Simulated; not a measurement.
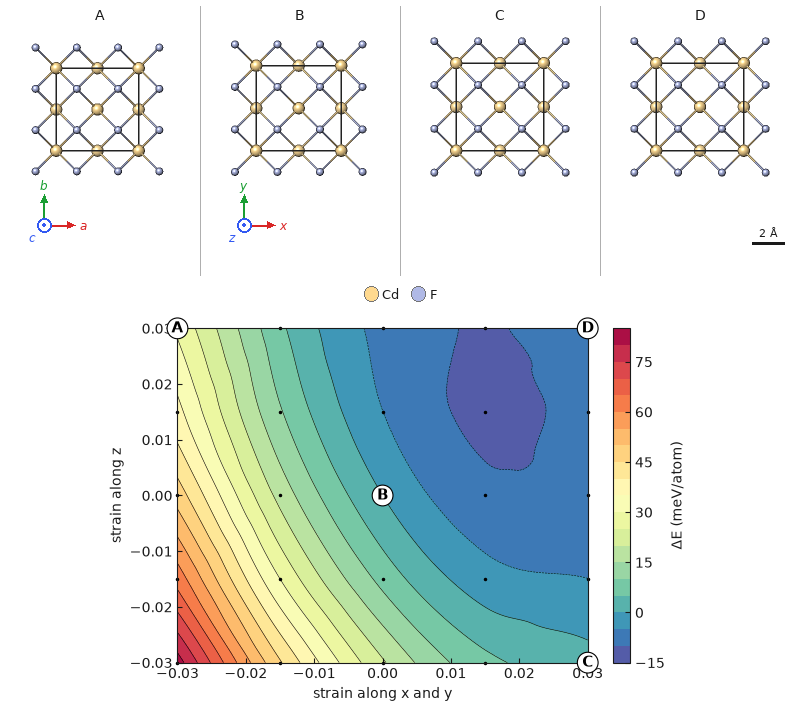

Crystalline CdF2 (Fm-3m): the cell is strained equally along x and y and separately along z, with the atoms kept at their fractional coordinates. x, y and z are the Cartesian axes of the input. The map is interpolated between the computed points (dots). The lettered frames are marked on it. The picture is a ball-and-stick view of the conventional cell (4 times the calculation's cell), seen along the c axis. Lengths and directions refer to the drawn axes.

Computed with an electronic-structure code, DFT PBE, scalar-relativistic, plane waves, PAW. (plane-wave cutoff 420 eV; k-point mesh 8 × 8 × 8; occupations gaussian; smearing width 0.05 eV; no spin polarisation). Energies (free energies at the smearing named) are counted from the cell as listed in its source, which wasn't relaxed.

> Where is the lowest point of the map, and what else does it tell?

In pairs of (strain along x and y; strain along z): the lowest computed point lies at (0.015, 0.015) (−11.0 meV/atom), the highest at (−0.030, −0.030) (82.4 meV/atom). The valley is tilted: raising the in-plane strain is made harder by raising the strain along z. Over the ranges scanned the energy rises more along the first axis, the in-plane strain. The pressure runs from −3.2 GPa at (0.030, 0.030) to 18.8 GPa at (−0.030, −0.030). The frames lie at A (−0.030, 0.030): 29.1 meV/atom, B (0.000, 0.000): 0.0 meV/atom, C (0.030, −0.030): 1.9 meV/atom, D (0.030, 0.030): −5.9 meV/atom.

Run times: 25 of the runs behind this (PBE single point; inputs of 3 atoms) took 1.4 to 3.2 s of wall time each (median 2.4 s), on one thread of Arm Neoverse V1. Launch command: `dft run input.yaml --threads 1 --pin off --max-ram 2560MiB --backend cpu --events-out ev --progress --plain --runs-dir out`. The hosts were shared with other jobs. The program was a development build.
